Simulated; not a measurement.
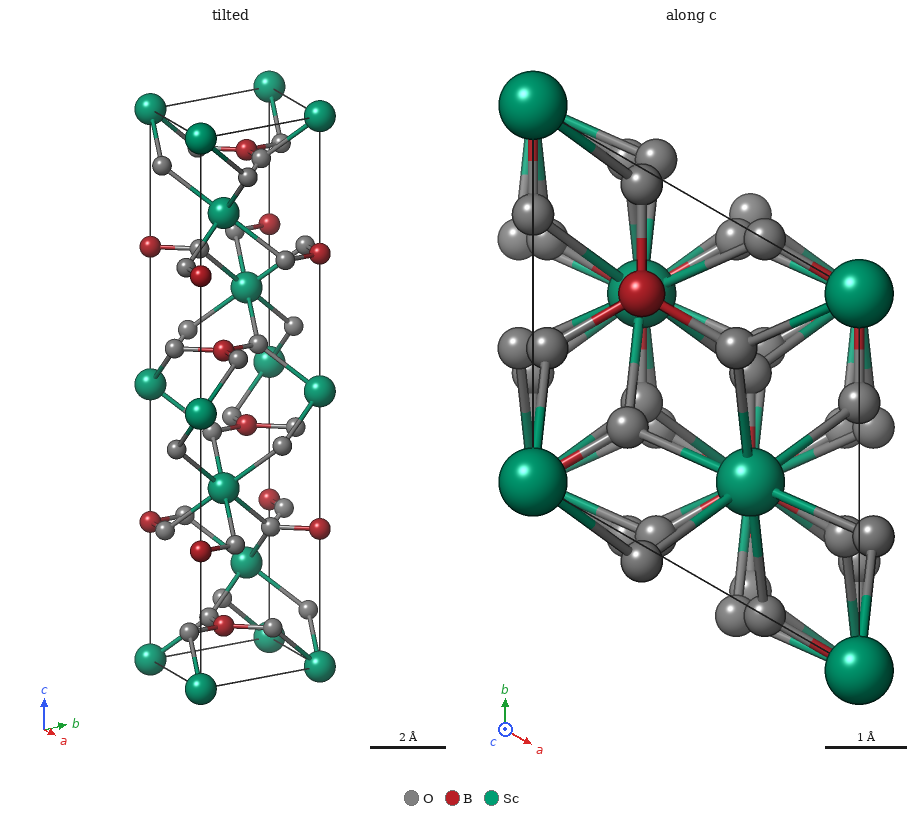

Structure drawing (ball-and-stick), viewed slightly off an axis and along the c axis. One conventional unit cell is framed, with atoms on its boundary repeated. Cell: a = 4.69 Å, b = 4.69 Å, c = 15.09 Å, α = 90.00°, β = 90.00°, γ = 120.00°.

The picture shows a structure as deposited in the Crystallography Open Database, scaled to 96.6 % of the listed volume; the geometry isn't optimised. The program was used for an electronic-structure calculation on it.

### What structure is drawn here?

The structure is one of ScBO$_{3}$. It takes space group R-3c (No. 167) on a rhombohedral (trigonal R) lattice. The cell comprises 6 formula units: 6 Sc, 6 B, 18 O. O is linked to two Sc and one B in a distorted trigonal planar arrangement (about 2.1 Å to Sc, 1.4 Å to B). The neighbours of B are three O in a trigonal planar arrangement at about 1.4 Å. Around each Sc lie six O in an octahedral arrangement at about 2.1 Å. The bonds build a three-dimensional framework.

Run with DFT, PAW plane waves, r2SCAN and these settings: an energy cutoff of 500 eV, k-points about 0.23 Å⁻¹ apart, Fermi-Dirac smearing of 0.1 eV, no spin polarisation.

### What is the electronic character?

An insulator at this level, with a gap of 5.01 eV on the k-mesh.

### What charge does Bader's analysis assign to each element?

Sc +2.18 e; B +2.43 e; O -1.54 e.

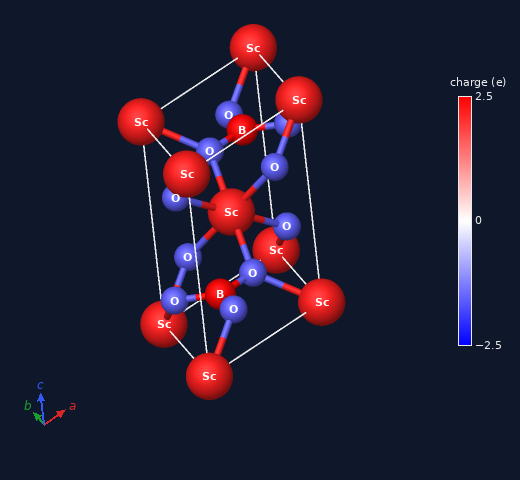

The atoms coloured by those charges. The run's cell of 10 atoms is drawn in a reduced setting, so axes and origin can differ from the first picture.

### Is the structure relaxed at this level of theory?

No. The largest force is 0.51 eV/Å, on O. The pressure is 9.9 GPa, so the cell would expand.

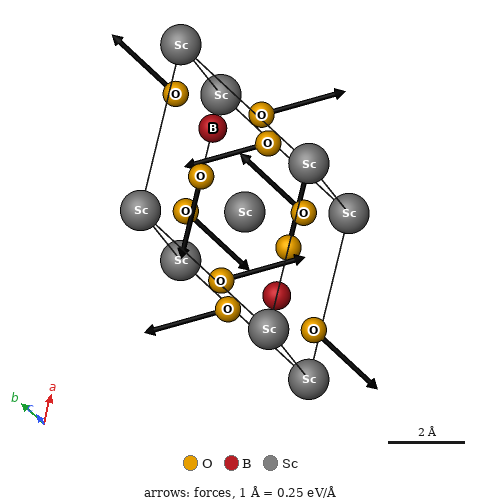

The forces as arrows. The run's cell of 10 atoms is drawn in a reduced setting, so axes and origin can differ from the first picture.

The run behind this (10 atoms in its input) needed 1.9 min (wall time) on one thread of Arm Neoverse V2. Launch command: `dft run input.yaml --threads 1 --pin off --max-ram 2560MiB --backend cpu --events-out ev --progress --plain --runs-dir out`. The host was shared, and the program was a development build.
